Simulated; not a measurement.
System: CsCuO, space group Cmcm, 6 atoms in the primitive cell, relaxed with r2SCAN.

```cif
data_structure
_symmetry_space_group_name_H-M 'Cmcm'
_symmetry_Int_Tables_number 63
_cell_length_a 5.9620
_cell_length_b 10.5322
_cell_length_c 4.9893
_cell_angle_alpha 90.000
_cell_angle_beta 90.000
_cell_angle_gamma 90.000
_cell_volume 313.30
loop_
_atom_site_label
_atom_site_type_symbol
_atom_site_symmetry_multiplicity
_atom_site_Wyckoff_symbol
_atom_site_fract_x
_atom_site_fract_y
_atom_site_fract_z
_atom_site_occupancy
Cs1 Cs 4 c 0.00000 0.81293 0.25000 1
Cu1 Cu 4 b 0.50000 0.00000 0.50000 1
O1 O 4 c 0.50000 0.87481 0.25000 1
```

Computed with an electronic-structure code: PBE, built-in PAW set, no spin polarisation, no spin-orbit coupling, 6×6×6 k mesh, 420 eV cutoff, Fermi-Dirac smearing of 0.02 eV.

Predict the main features of the density of states.

There is a gap; over the k points computed it is 1.11 eV. Within the window shown, the tallest peak of the filled states lies 2.0 eV under the valence-band top, at about 14 states per eV and cell.

LDA, GGA and most meta-GGA functionals understate gaps.

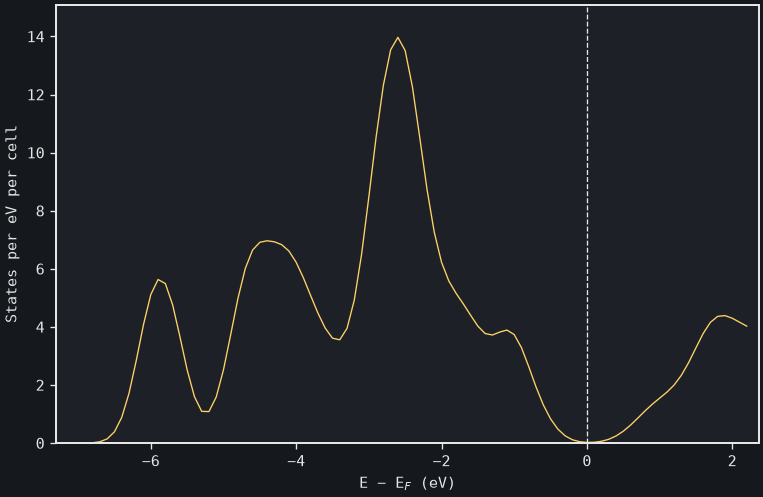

Density of states. Energies are counted from the Fermi level. The DOS curve is built from the levels of the k mesh with Gaussians 0.55 eV wide, which also blur the band edges; ripples of that width can come from the mesh.

The PBE band structure behind this (6 atoms in its input) needed 11 s of wall time on 2 threads of AMD EPYC 7R13 (Zen 3). Launch command: `dft run input.yaml --threads 2 --pin off --max-ram 20275MiB --backend cpu --events-out ev --progress --plain --runs-dir out`. The host was shared with other jobs. The program was a development build.
